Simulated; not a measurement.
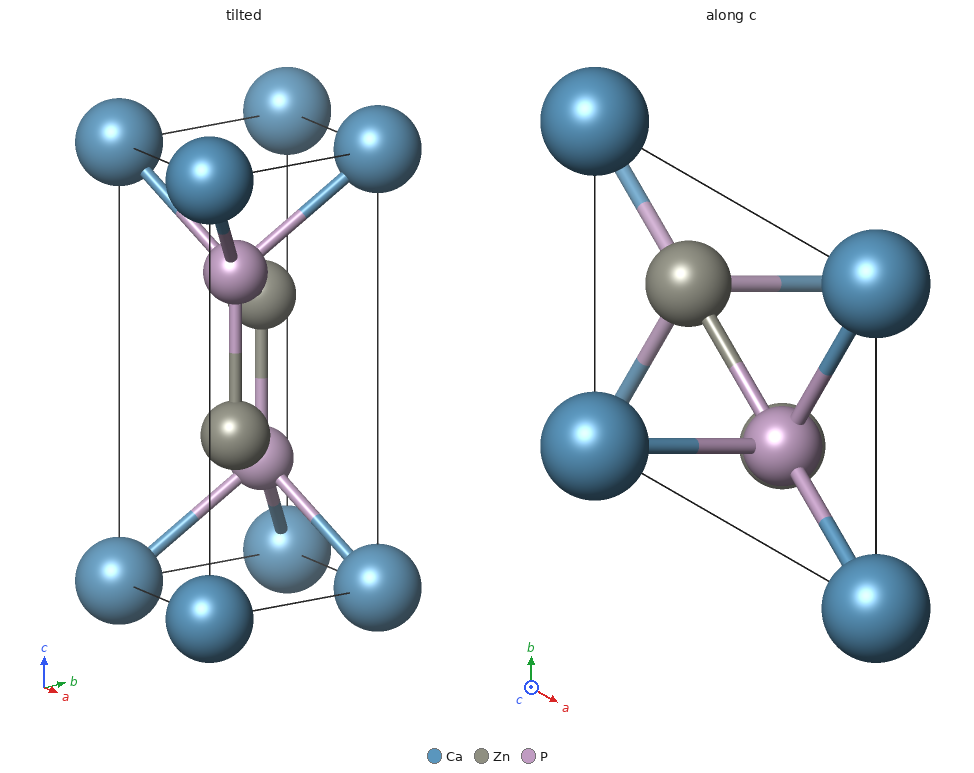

Ball-and-stick representation of a periodic structure, projected slightly off an axis and along the c axis. The frame is the conventional unit cell; atoms at its boundary are shown with their periodic copies. Cell: a = 4.04 Å, b = 4.04 Å, c = 6.84 Å, α = 90.00°, β = 90.00°, γ = 120.00°.

Origin of the cell: a structure as deposited in the Crystallography Open Database. Earlier steps of the study may have refined or changed the cell and positions. The program was used for an electronic-structure calculation on it.

Q: Describe the crystal.

A: The solid is CaZn2P2. Space group: P-3m1 (No. 164). Lattice: primitive hexagonal. Type of structure: CaAl₂Si₂ type. Cell content 1 Ca, 2 Zn, 2 P; Z = 1. Ca bonds to six P in an octahedral arrangement at about 2.9 Å. Zn bonds to four P in a tetrahedral arrangement at about 2.4 to 2.5 Å. The neighbours of P are four Zn and three Ca (about 2.4 to 2.5 Å to Zn, 2.9 Å to Ca). With all bonds counted the structure is a three-dimensional framework. Leaving out the bonds to Ca, what remains is ZnP layers parallel to (001).

Computed with DFT LDA, scalar-relativistic, plane waves, PAW. Settings: E_cut = 420 eV, k-grid 12×12×4, Gaussian smearing of 0.02 eV, no spin polarisation.

Q: What does the calculation say: metal or gapped?

A: A semiconductor at this level, with a gap of 0.74 eV, indirect.

Q: What does a Bader analysis give?

A: Ca +1.35 e; Zn +0.49 e; P -1.17 e.

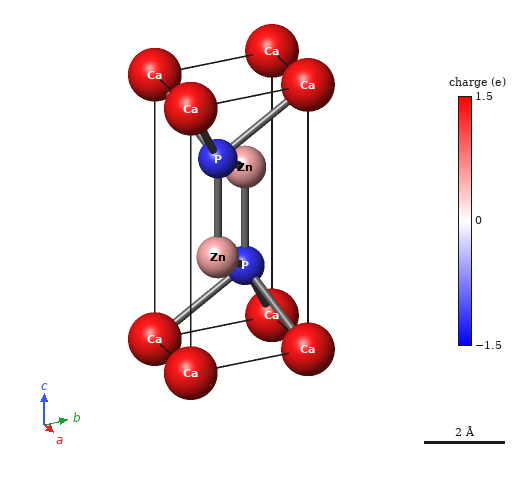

The atoms coloured by those charges. The run's cell of 5 atoms is drawn.

Q: Is the structure relaxed at this level of theory?

A: No. The largest force is 0.19 eV/Å, on P. The pressure is -5.7 GPa, so the cell would contract.

The LDA single point behind this (5 atoms in its input) needed 3.5 min of wall time on one thread of Intel Xeon at 2.5 GHz (Skylake/Cascade Lake), with a peak memory of 0.63 GiB. The command was `dft run input.yaml --threads 1 --pin off --max-ram 2560MiB --backend cpu --events-out ev --progress --plain --runs-dir out`. The host was shared with other jobs. The program was a development build.
